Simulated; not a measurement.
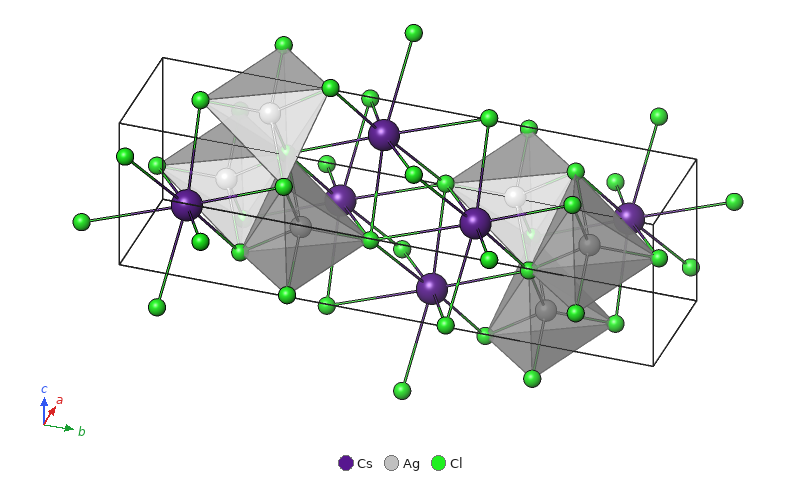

An orthographic polyhedral view of the structure, from a general direction. The conventional unit cell is outlined; an atom on or near a face, edge or corner is repeated at each equivalent position. A few atoms beyond the faces are included.

The composition is CsAgCl2.

**How many neighbours does Cs have, and of what kind?**

Each Cs has eight Cl in a distorted cubic arrangement.

**Give the coordination environment of Ag.**

Five Cl in a distorted trigonal bipyramidal arrangement.

**Describe the connectivity.**

With all bonds counted the structure is a three-dimensional framework. Leaving out the bonds to Cs, what remains is AgCl2 layers parallel to (010).

**Name the polyhedra and say how they connect.**

The polyhedra are AgCl5 trigonal bipyramids; they share corners and edges.

The structure comes from a structure as deposited in the Crystallography Open Database. It was relaxed with DFT PBE, scalar-relativistic, plane waves, PAW.

The PBE cell relaxation behind this (8 atoms in its input) needed 74 s of wall time on 4 threads of Arm Neoverse V1, with a peak memory of 0.96 GiB. The host was shared, and the program was a development build.
